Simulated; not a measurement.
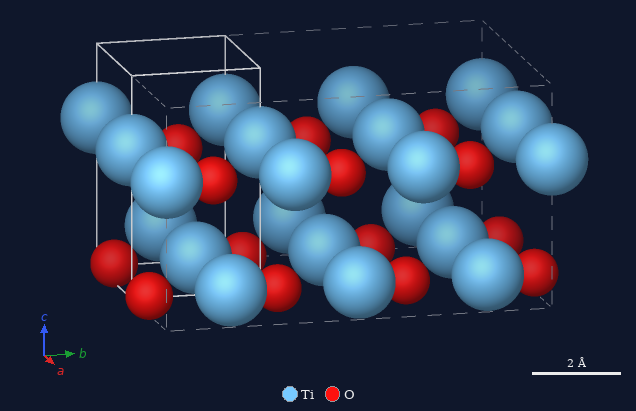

Structure drawing (spheres-only), viewed slightly off an axis. The conventional unit cell (solid box) is repeated to 2×3×1 cells.

Chemical formula TiO. It is base-centred orthorhombic, space group Amm2 (No. 38). In the cell are 2 Ti, 2 O, which makes 2 formula units. Ti bonds to six O in a distorted trigonal prismatic arrangement at about 2.3 to 2.7 Å. The O atoms are each bonded to six Ti in a distorted trigonal prismatic arrangement at about 2.3 to 2.7 Å. Some metal-metal contacts may not be counted.

The starting point was a structure as deposited in the Crystallography Open Database. The cell was then strained or its atoms displaced on purpose. It was run through an electronic-structure code as a DFT input.

At this level of theory the cell isn't at rest (stretched, at -34 GPa and forces up to 0.8 eV/Å), so its distances can differ from those at equilibrium, the more so the softer the solid.

Time and hardware: the r2SCAN single point behind this (2 atoms in its input) took 25 s of wall time on one thread of AMD EPYC (Zen 3), with a peak memory of 0.49 GiB. The host was shared, so the time is rough. The program was a development build.
